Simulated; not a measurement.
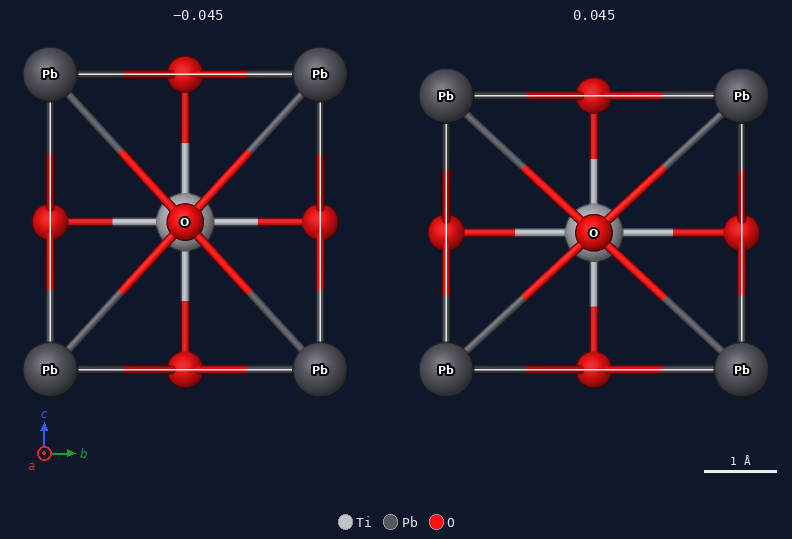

Crystalline TiPbO$_{3}$ (set up in Pm-3m), under biaxial strain in the a–b plane (c relaxed, atoms fixed by symmetry), with energies (extrapolated to zero smearing) counted from the relaxed crystal, which is the row at zero. The picture shows the first and the last member. The picture is a ball-and-stick view of the cell of the calculation, seen along the a axis.

Computed with an electronic-structure code: DFT PBE, scalar-relativistic, plane waves, PAW. (plane-wave cutoff 420 eV; k-point mesh 8 × 8 × 8; occupations gaussian; smearing width 0.02 eV; no spin polarisation; force threshold 0.008 eV/Å)

```csv
strain,energy (meV/atom),a (Å),c (Å),band gap (eV)
−0.045,55.66,3.788,4.143,1.35
−0.03,23.35,3.848,4.078,1.47
−0.015,5.51,3.907,4.020,1.57
0.0,0.00,3.967,3.967,1.66
0.015,?,?,?,?
0.03,19.28,4.086,3.878,1.49
0.045,41.66,4.145,3.842,1.43
```

### Estimate the missing row from the others, and compare with the calculation.

A parabola through three neighbouring rows (−0.015, 0.0, 0.03) gives, with Lagrange weights, (−0.3333)(5.51) + (1.0000)(0.00) + (0.3333)(19.28) = 4.59 meV/atom. The calculation gives 5.03 meV/atom (a = 4.026 Å, c = 3.919 Å). The estimate is 0.44 meV/atom too low. For the gap a parabola through the rows −0.015, 0.0, 0.03 gives 1.63 eV, and the calculation 1.56 eV (semilocal gaps, lower than measured ones as a rule). From the first member to the last: O–Pb 2.679 → 2.931 Å, O–Ti 1.894 → 2.073 Å, O–Ti 2.071 → 1.921 Å.

The whole series:

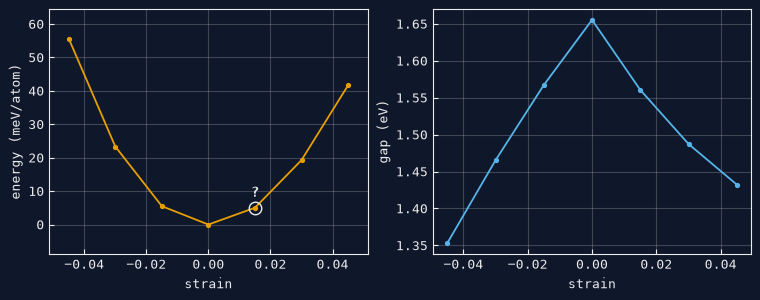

Wall-clock times with 5 atoms in the input, where recorded: PBE single point, 1.7 s on one thread of Intel Xeon 6975P-C (Granite Rapids); PBE cell relaxation (6 runs), 40 to 46 s each on one thread of Arm Neoverse V2. Launch command: `dft run input.yaml --threads 1 --pin off --max-ram 2560MiB --backend cpu --events-out ev --progress --plain --runs-dir out`. Each time covers all that its run computed. The hosts were shared, so the times are rough. The program was a development build.
